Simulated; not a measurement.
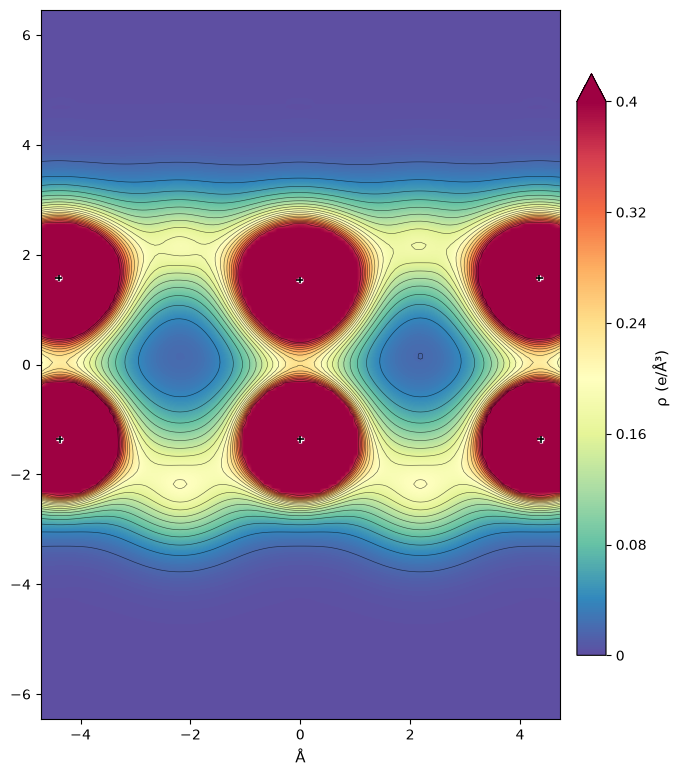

The valence pseudo-density on a plane through atoms (crosses mark nuclei in the plane).

Level of theory: DFT PBE, scalar-relativistic, plane waves, PAW.

Candidates:
A. InAs (slab), a = 8.75 Å, b = 8.75 Å, c = 24.07 Å, α = 90.00°, β = 90.00°, γ = 120.00°. Not relaxed (largest force component 0.4 eV/Å).
B. In$_{8}$As$_{8}$H$_{3}$C$_{2}$N (slab), a = 8.75 Å, b = 8.75 Å, c = 25.46 Å, α = 90.00°, β = 90.00°, γ = 120.00°. 
C. Ga$_{17}$N$_{16}$ (cell charge +1, with a compensating background) (cell with a defect), a = 7.88 Å, b = 7.88 Å, c = 7.88 Å, α = 109.47°, β = 109.47°, γ = 109.47°. 

Q: Which system is this?

A: Candidate A: InAs on the (100) plane of the calculation cell, a cut from vacuum to vacuum, which holds In and As. In–As (2.90 Å): ρ at the midpoint is about 0.24 e/Å³.

Time and hardware: 3 timed runs behind this (inputs of 16 to 33 atoms) took 31 s to 9.1 min of wall time each, on 4 threads of Arm Neoverse V2. The hosts were shared, and the program was a development build.
